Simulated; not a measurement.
Consider ZrNi.

```cif
data_structure
_symmetry_space_group_name_H-M 'P 1'
_symmetry_Int_Tables_number 1
_cell_length_a 3.2613
_cell_length_b 10.0305
_cell_length_c 4.0446
_cell_angle_alpha 90.000
_cell_angle_beta 90.000
_cell_angle_gamma 90.000
_cell_volume 132.31
loop_
_atom_site_label
_atom_site_type_symbol
_atom_site_fract_x
_atom_site_fract_y
_atom_site_fract_z
_atom_site_occupancy
Zr1 Zr 0.00000 0.36193 0.25000 1
Zr2 Zr 0.50000 0.86193 0.25000 1
Zr3 Zr 0.00000 0.63807 0.75000 1
Zr4 Zr 0.50000 0.13807 0.75000 1
Ni1 Ni 0.00000 0.08311 0.25000 1
Ni2 Ni 0.50000 0.58311 0.25000 1
Ni3 Ni 0.00000 0.91689 0.75000 1
Ni4 Ni 0.50000 0.41689 0.75000 1
```

Space group Cmcm; computed without spin polarisation.

These are results of DFT r2SCAN, scalar-relativistic, plane waves, PAW, not measurements.

Question: Predict the valence pseudo-density and electron localisation function between the atoms.

Answer: Ni–Ni (2.62 Å): the density is about 0.3 e/Å³ at the midpoint; the ELF is about 0.35 at the midpoint.
Zr–Ni (2.80 Å): ρ is about 0.28 e/Å³ halfway; the ELF is about 0.30 at the midpoint.

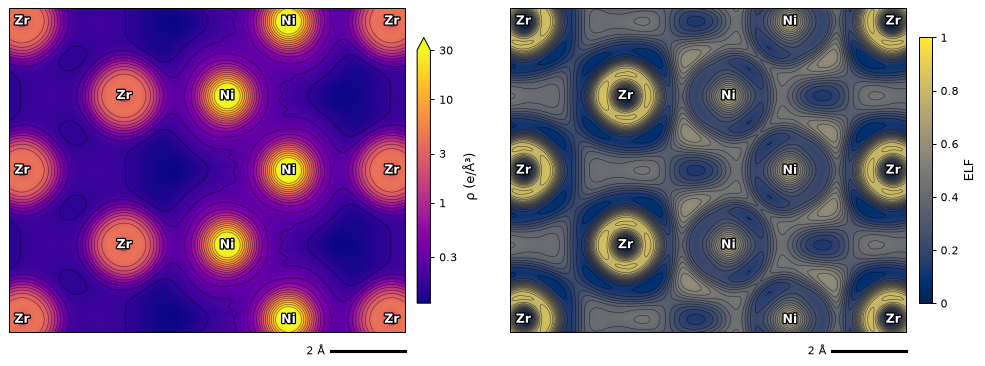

Computed valence pseudo-density and electron localisation function on the (100) plane of the conventional cell, in this order. 

Run time: the r2SCAN cell relaxation behind this (4 atoms in its input) took 4.2 min on 2 threads of Intel Xeon 6975P-C (Granite Rapids), with a peak memory of 1.5 GiB. Command: `dft run input.yaml --threads 2 --pin off --max-ram 6144MiB --backend cpu --events-out ev --progress --plain --runs-dir out`. The host was shared, so the time is rough. The program was a development build.
